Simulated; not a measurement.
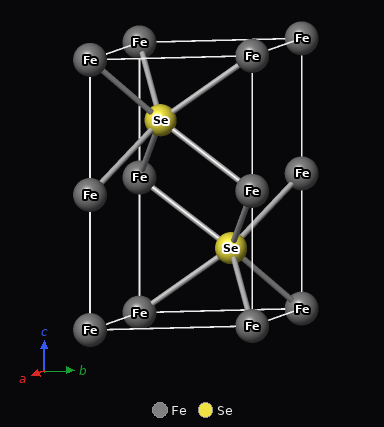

View slightly off an axis, drawn as a ball-and-stick model. Thin lines show the conventional unit cell, with boundary atoms drawn in all their periodic places.

Question: What ratio of elements does the structure have?

Answer: FeSe. The cell holds 2 Fe, 2 Se, counting shared atoms by their share.

Question: Which of the Bravais lattices applies?

Answer: Primitive hexagonal.

Question: Which of the 230 space groups is it?

Answer: P6_3/mmc (No. 194), with Fe on 2a and Se on 2c.

Question: Which textbook structure type do you recognise?

Answer: Nickel arsenide (NiAs) type.

Question: Which atoms are bonded to Se?

Answer: Each Se has six Fe in a distorted trigonal prismatic arrangement.

Question: Is the bonded network molecular, chain-like, layered or three-dimensional?

Answer: The bonds build a three-dimensional framework.

Origin of the cell: a structure as deposited in the Crystallography Open Database. Earlier steps of the study may have refined or changed the cell and positions. The program was used for an electronic-structure calculation on it.

The LDA single point behind this (4 atoms in its input) needed 2.1 min of wall time on 4 threads of Arm Neoverse V2, with a peak memory of 1.4 GiB. Launch command: `dft run input.yaml --threads 4 --pin off --max-ram 9216MiB --backend cpu --events-out ev --progress --plain --runs-dir out`. The host was shared, and the program was a development build.
